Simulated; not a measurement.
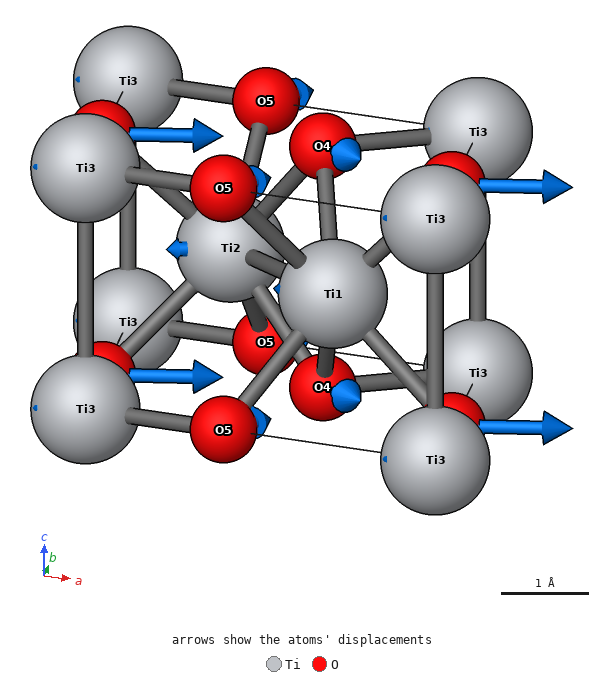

One vibrational mode of a crystal of TiO at the zone centre. The blue arrows give the relative displacements of the atoms. A ball-and-stick model of the cell of the calculation, seen from a free direction.

Level of theory: DFT PBEsol, scalar-relativistic, plane waves, PAW. Settings: plane-wave cutoff 420 eV; k-point mesh 12 × 12 × 16; occupations gaussian; smearing width 0.15 eV; no spin polarisation.

> What mode is this, and where does it lie in the spectrum?

This is the E′ mode (doubly degenerate; one member of the set is drawn) at 494 cm⁻¹, optical level 6 of 10, counted from below, infrared- and Raman-active by symmetry. The kinetic energy is shared as O 82 %, Ti 18 %. In this calculation the crystal has no gap, so free carriers would screen its infrared response.

Run time: the PBEsol phonon run behind this took 7.4 min (wall time) on 2 threads of Arm Neoverse V2, with a peak memory of 1.3 GiB. The host was shared, so the time is rough. The program was a development build.
